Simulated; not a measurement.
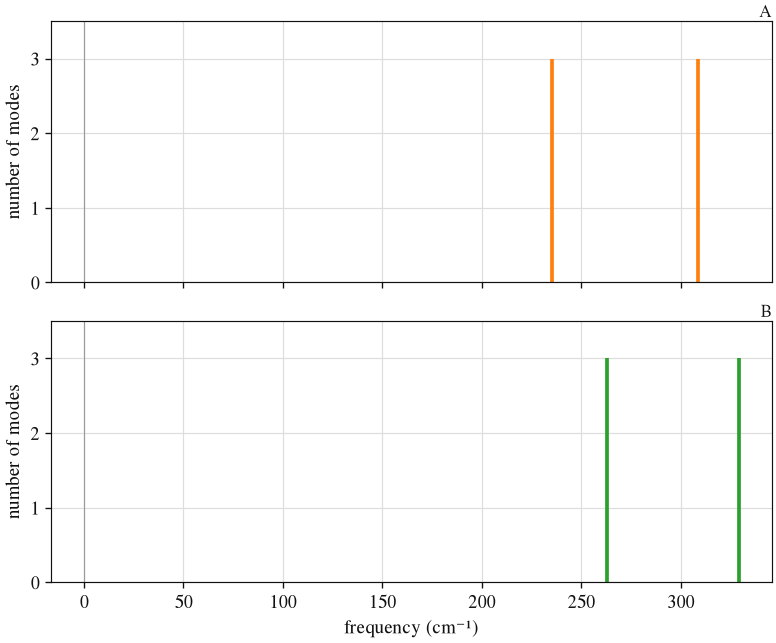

The figure compares two calculations of the zone-centre optical phonon frequencies (the three acoustic modes are left out). The first is for CaF₂, space group Fm-3m (No. 225).

Cell as given: a = 3.807 Å, b = 3.807 Å, c = 3.807 Å, α = 60.00°, β = 60.00°, γ = 60.00°; 3 atoms.

Computed with an electronic-structure code: harmonic phonon frequencies at the zone centre with atoms at rest in the given cell, without the long-range term of polar modes, the three translations left out, imaginary frequencies are negative; plane waves with PAW datasets, Γ-centred k mesh. Level: PBEsol, no spin polarisation.

| setting | value |
| --- | --- |
| wave cutoff | 420 eV |
| k mesh | 8×8×8 |
| occupations | fixed |
| volume relative to the relaxed cell | 0.98 |
| phonon method | linear response |

In the second, the cell is expanded by 4.1 % in volume, to 13.54 Å³/atom.

> Which of A and B is the second calculation, and what did the change do?

A. The highest mode falls from 329.3 to 308.8 cm⁻¹ (−6.2 %) and the lowest optical mode falls from 262.8 to 235.4 cm⁻¹ (−10 %). The shift of the highest mode amounts to a Grüneisen parameter of 1.61.

Time and hardware: two timed runs behind this (PBEsol phonon) took 31 s of wall time each, on one thread of Arm Neoverse V1. Launch command: `dft run input.yaml --threads 1 --pin off --max-ram 3072MiB --backend cpu --events-out ev --progress --plain --runs-dir out`. The hosts were shared with other jobs. The program was a development build.
